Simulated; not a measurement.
## A series of single points on AlGa3N4

System: AlGa3N4 (Cm, 8 atoms in the cell).
Method: DFT r2SCAN, scalar-relativistic, plane waves, PAW, no spin polarisation.

The 8 runs differ only in the geometry, by a shift of atoms along one path in a fixed cell. The shift s is measured from run 5: Ga4 moves along the Cartesian direction (0.71, −0.71, 0.00), and Ga2 and Ga3 with it in fixed proportion. The structure derives from a Materials Project entry.

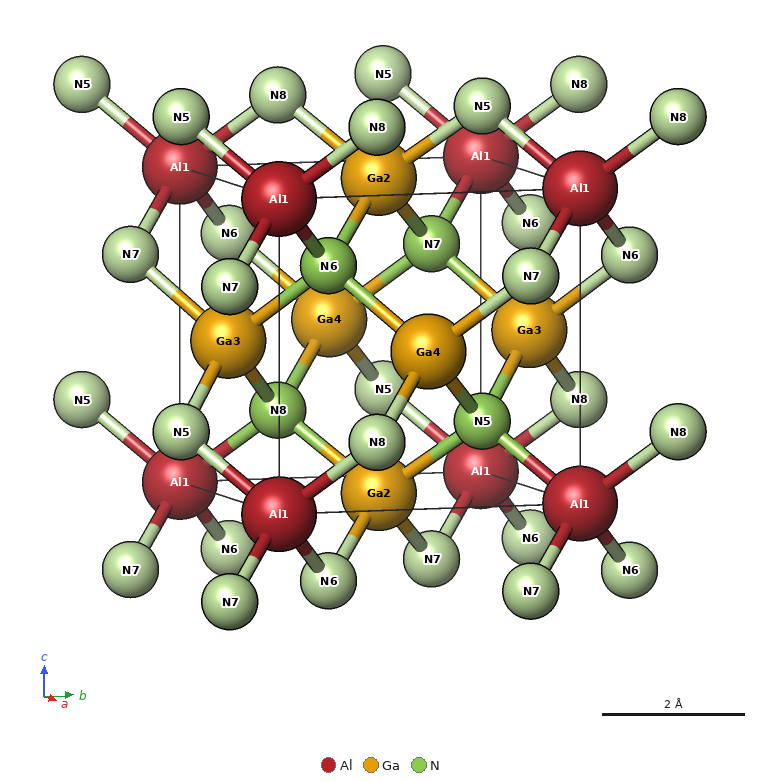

Figure 1. The structure of run 5 (ball-and-stick view of the cell of the calculation, seen slightly off an axis; neighbours outside the cell are drawn fainter; atoms are numbered from 1 in the order of the input). An atom can appear more than once, as a periodic image.

### Input of run 5
```yaml
crystal:
  lattice:
    - [4.4653444522, 0.0, 0.0]
    - [0.0, 4.4653444522, 0.0]
    - [0.0, 0.0, 4.4653444522]
  atoms:
    - { symbol: Al, position: [0.0, 0.0, 0.0] }
    - { symbol: Ga, position: [0.5059382887, 0.4940617113, 0.0] }
    - { symbol: Ga, position: [0.5059382887, -0.0059382887, 0.5] }
    - { symbol: Ga, position: [0.0059382887, 0.4940617113, 0.5] }
    - { symbol: "N", position: [0.7553510553, 0.7553510553, 0.2446489447] }
    - { symbol: "N", position: [0.7553510553, 0.2446489447, 0.7553510553] }
    - { symbol: "N", position: [0.2446489447, 0.7553510553, 0.7553510553] }
    - { symbol: "N", position: [0.2446489447, 0.2446489447, 0.2446489447] }
basis:
  ecutwfc: 500
kpoints:
  mp_grid: { grid: [6, 6, 6] }
hamiltonian:
  xc: r2scan
scf:
  occupations: { method: gaussian, width: 0.05 }
output:
  forces: true
  stress: true
  eigenvalues: true
```

Command:
```bash
dft run input.yaml --threads 2 --pin off --max-ram 5120MiB --backend cpu --events-out ev --progress --plain --runs-dir out
```

Run 7 differs from it as follows:
```diff
-    - { symbol: Ga, position: [0.5059382887, 0.4940617113, 0.0] }
-    - { symbol: Ga, position: [0.5059382887, -0.0059382887, 0.5] }
-    - { symbol: Ga, position: [0.0059382887, 0.4940617113, 0.5] }
+    - { symbol: Ga, position: [0.5118765773, 0.4881234227, 0.0] }
+    - { symbol: Ga, position: [0.5118765773, -0.0118765773, 0.5] }
+    - { symbol: Ga, position: [0.0118765773, 0.4881234227, 0.5] }
```

### Results, with one run withheld

| run | shift s of Ga4 (Å) | free energy per atom, from the lowest run given (meV) | pressure (GPa) | gap on the mesh (eV) | force along the path (eV/Å) |
| --- | --- | --- | --- | --- | --- |
| 1 | −0.1375 | 27.18 | 0.88 | 2.61 | 4.450 |
| 2 | −0.0875 | 6.44 | 0.22 | 2.72 | 2.201 |
| 3 | −0.0250 | 0.00 | 0.02 | 2.79 | −0.548 |
| 4 | −0.0125 | 1.29 | 0.06 | 2.77 | −1.097 |
| 5 | 0.0000 | 3.43 | 0.13 | 2.75 | −1.648 |
| 6 | 0.0250 | 10.31 | 0.35 | 2.70 | −2.756 |
| 7 | 0.0375 | ? | ? | ? | ? |
| 8 | 0.0500 | 20.67 | 0.67 | 2.64 | −3.880 |

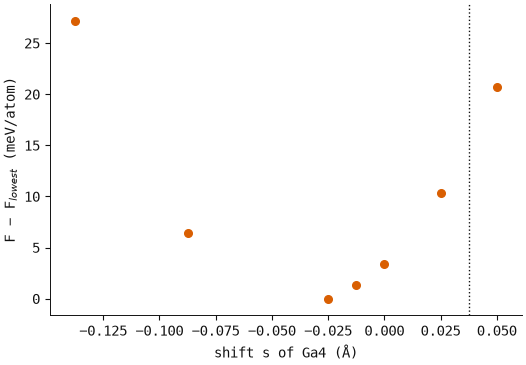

Figure 2. Free energy per atom of the runs given; the dotted line marks run 7.

Fit the runs given and predict run 7.

A cubic polynomial in the coordinate, fitted to the 7 runs given, misses them by at most 0.02 meV per atom. With x = s + 0.0268, it reads F = −0.12936 + 59.181 x + 2757.7 x² − 46.631 x³ (meV per atom). At run 7 it gives 15.07 meV per atom, and the run itself gives 15.05. The slope of the fit gives a force −dF/ds of −3.306 eV/Å along the path (summed over the atoms that move), and the printed forces give −3.316 eV/Å. The fit has its minimum at s = −0.0375 Å. The gap on the mesh lies between 2.61 eV (run 1) and 2.79 eV (run 3); run 7 has 2.67 eV. These are gaps of this functional on this mesh, which can miss the band edges; they aren't the measured gap.

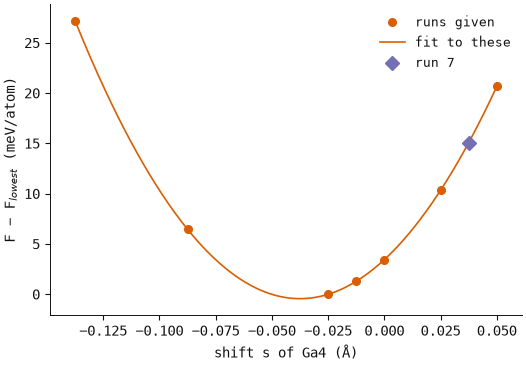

Figure 3. The fit and the withheld run.

### Output, shortened to warnings, some set-up lines, iterations and results (run 7)
```
Basis set: ecut = 500 eV, 2301 PW (Γ), exchange–correlation on 144×144×144 points (64 copies of the dense FFT grid, shifted against one another)
Symmetry: 2 space group operations
k-points: 68 of 216 (time reversal used)
Initial density: superposition of atomic densities (neutral atoms: chi_scale 0, normalization atom), corrected by the library's trained network
[...]
SCF iter   1: F=—  HF=-13457.263652 eV  |F-HF|=—  |Δ(HF+E_count)|=         —  Δρ=1.12e-2  dr2=5.26e-2  dr2_τ=4.42e-1  ethr=1.77e-3  ⟨swp⟩=6.5  Hψ=10758  notcnv=0
SCF iter   2: F=—  HF=-13457.428715 eV  |F-HF|=—  |Δ(HF+E_count)|=   1.65e-1  Δρ=5.56e-3  dr2=1.92e-2  dr2_τ=4.71e-4  ethr=8.48e-5  ⟨swp⟩=2.1  Hψ=5632  notcnv=0  defer=224
SCF iter   3: F=—  HF=-13457.427073 eV  |F-HF|=—  |Δ(HF+E_count)|=   1.64e-3  Δρ=3.40e-3  dr2=4.90e-3  dr2_τ=2.17e-4  ethr=3.10e-5  ⟨swp⟩=2.9  Hψ=4786  notcnv=0  defer=156
SCF iter   4: F=—  HF=-13457.426863 eV  |F-HF|=—  |Δ(HF+E_count)|=   2.11e-4  Δρ=3.20e-4  dr2=7.00e-5  dr2_τ=3.00e-5  ethr=7.90e-6  ⟨swp⟩=2.2  Hψ=4547  notcnv=0  defer=156
SCF iter   5: F=—  HF=-13457.426892 eV  |F-HF|=—  |Δ(HF+E_count)|=   2.95e-5  Δρ=1.47e-4  dr2=1.10e-5  dr2_τ=1.38e-6  ethr=1.13e-7  ⟨swp⟩=2.0  Hψ=4412  notcnv=0  defer=156
SCF iter   6: F=—  HF=-13457.426899 eV  |F-HF|=—  |Δ(HF+E_count)|=   6.92e-6  Δρ=5.88e-5  dr2=3.48e-6  dr2_τ=4.53e-7  ethr=1.78e-8  ⟨swp⟩=2.1  Hψ=4307  notcnv=0  defer=156
SCF iter   7: F=—  HF=-13457.426898 eV  |F-HF|=—  |Δ(HF+E_count)|=   6.44e-7  Δρ=1.48e-5  dr2=2.08e-7  dr2_τ=1.88e-8  ethr=5.62e-9  ⟨swp⟩=2.0  Hψ=4331  notcnv=0  defer=156
SCF iter   8: F=-13457.426898 eV  HF=-13457.426898 eV  |F-HF|=3.60e-8  |Δ(HF+E_count)|=   4.52e-8  Δρ=8.24e-6  dr2=6.45e-8  dr2_τ=3.51e-9  ethr=1.61e-10  ⟨swp⟩=8.6  Hψ=10911  …
SCF 1 converged in 8 iterations: F = -13457.426898 eV  dr2 = 6.45e-8
SCF converged after 8 iterations
Free energy (F): -13457.426898 eV
Harris-Foulkes:  -13457.426898 eV  (|F-HF|=3.60e-8)
Internal energy: -13457.426898 eV  (E = F + TS)
E sigma→0 (E₀):  -13457.426898 eV
Fermi energy:    10.250004 eV
--- Per-component energies (eV) ---
  E_band       = -46.386222
  E_kinetic    = 901.923577
  E_local      = -6518.257280  (includes V_loc(G=0)·N_el)
  E_nonlocal   = 1483.424684
  E_hartree    = 2993.242983
  E_xc         = -464.234454
  E_vxc        = -550.167403  (∫ρ·V_xc dr)
  E_paw        = -7013.979239  (= ΣΔE_a)
  E_vpaw       = -1379.761443  (= ΣTr[D̂ρ^β])
  E_aug_tail   = -0.000040  (compensation charges beyond the density's cutoff)
  E_vtau       = 29.958949  (kinetic-family band-sum trace: ∫τ·v_τ [+ j·A + Jᵃ·Aᵃ] dr)
  E_ewald      = -4837.409554
  E_core_change = -2.137576  (= ΣΔE_core)
  E_smearing   = -0.000000  (= −TS)
  E_closure    = -0.000000  (closes the sum)
  Σ components = -13457.426898   (vs F -13457.426898, Δ=0.00e0)
--- Forces (eV/Å), atoms counted from 1 ---
  atom   1  Al     0.30427734    -0.30427734     0.00546000
  atom   2  Ga    -0.94170404     0.94170404     0.15312946
  atom   3  Ga    -0.93964456     0.46350993     0.15244294
  atom   4  Ga    -0.46350993     0.93964456     0.15244294
  atom   5  N      0.61193266    -0.61649405    -0.14489621
  atom   6  N      0.46163232    -0.46163232    -0.30037826
  atom   7  N      0.35051428    -0.35051428     0.12669407
  atom   8  N      0.61649405    -0.61193266    -0.14489621
  max |Σ_I F_I| component: 7.87e-6 eV/Å
--- Stress (GPa, compression-positive) ---
        0.373911      -0.612939      -2.489912
       -0.612939       0.373911       2.489912
       -2.489913       2.489913       0.740863
  P = ⅓ Tr σ = 0.4962 GPa (4.962 kbar)
```

Timing: 8 timed runs behind this (r2SCAN single point; inputs of 8 atoms) took 23 to 24 s of wall time each (median 24 s), on 2 threads of Arm Neoverse V2. The hosts were shared, and the program was a development build.
